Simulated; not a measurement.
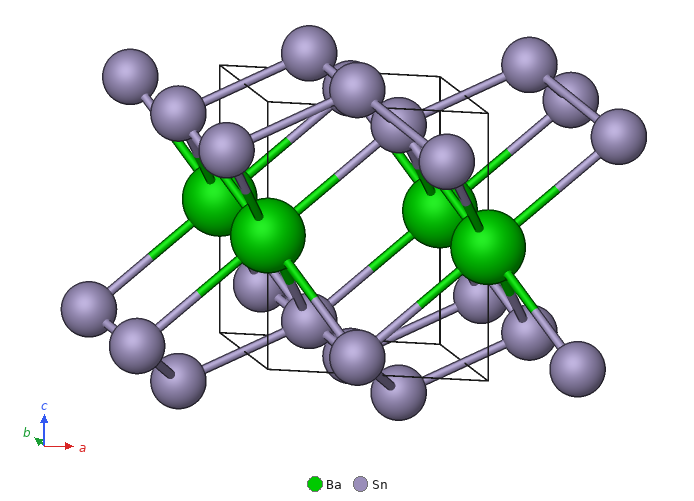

Crystal structure, ball-and-stick style, seen slightly off an axis. The parallelepiped is the simulation cell. Atoms just outside the outline that bond to atoms inside are added.

```
CELL_PARAMETERS angstrom
4.75822 0.00000 0.00000
-2.37911 4.12074 0.00000
0.00000 0.00000 5.57122
ATOMIC_POSITIONS crystal
Ba 0.00000 0.00000 0.50000
Sn 0.66667 0.33333 0.89594
Sn 0.33333 0.66667 0.10406
```

Method used: DFT PBE, scalar-relativistic, plane waves, PAW. It ran with a plane-wave cutoff of 420 eV, an 8×8×6 grid in reciprocal space, Gaussian smearing of 0.05 eV, no spin polarisation.

Question: How charged are the atoms, by the Bader scheme?

Answer: Ba +1.16 e; Sn -0.58 e.

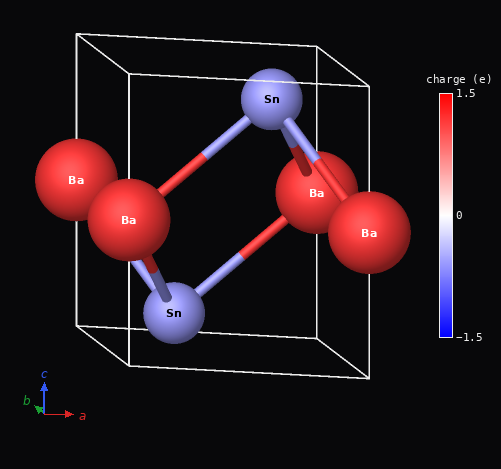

The atoms coloured by those charges.

The cell started as a measured structure from the Crystallography Open Database. Earlier steps of the study, as a rule a relaxation of our own, may have changed the cell and positions, so they can lie some per cent off the listed ones. An electronic-structure calculation with the program was run on it.

Run time: the PBE single point behind this (3 atoms in its input) took 28 s (wall time) on 2 threads of Arm Neoverse V2, with a peak memory of 0.57 GiB. The command was `dft run input.yaml --threads 2 --pin off --max-ram 2662MiB --backend cpu --events-out ev --progress --plain --runs-dir out`. The host was shared with other jobs. The program was a development build.
